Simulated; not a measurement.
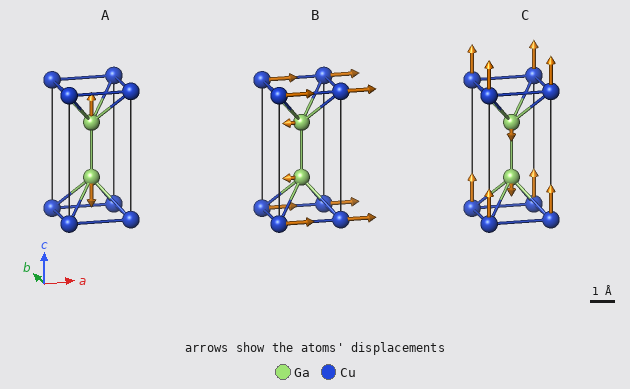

Modes of a crystal of Ga2Cu relaxed at 8 GPa, space group P4/mmm (No. 123), at the zone centre (one member of each degenerate set). Displacements are drawn as orange arrows; their common scale and sign are arbitrary. Style: ball-and-stick. Shown: the cell of the calculation, slightly off an axis.

All numbers below come from DFT LDA, scalar-relativistic, plane waves, PAW.

The frequencies depend somewhat on the k-mesh and the smearing.

Q: Give the symmetry species and the selection rules of each.

A: A is A₁g, Raman-active by symmetry (278 cm⁻¹). B is E_u, infrared-active by symmetry (172 cm⁻¹). C is A₂u, infrared-active by symmetry (225 cm⁻¹). The crystal has a centre of inversion, so no mode is both. In a metal the free carriers screen the infrared response.

The LDA phonon run behind this took 4.6 min (wall time) on one thread of Arm Neoverse V1, with a peak memory of 1.8 GiB. The host was shared, so the time is rough. The program was a development build.
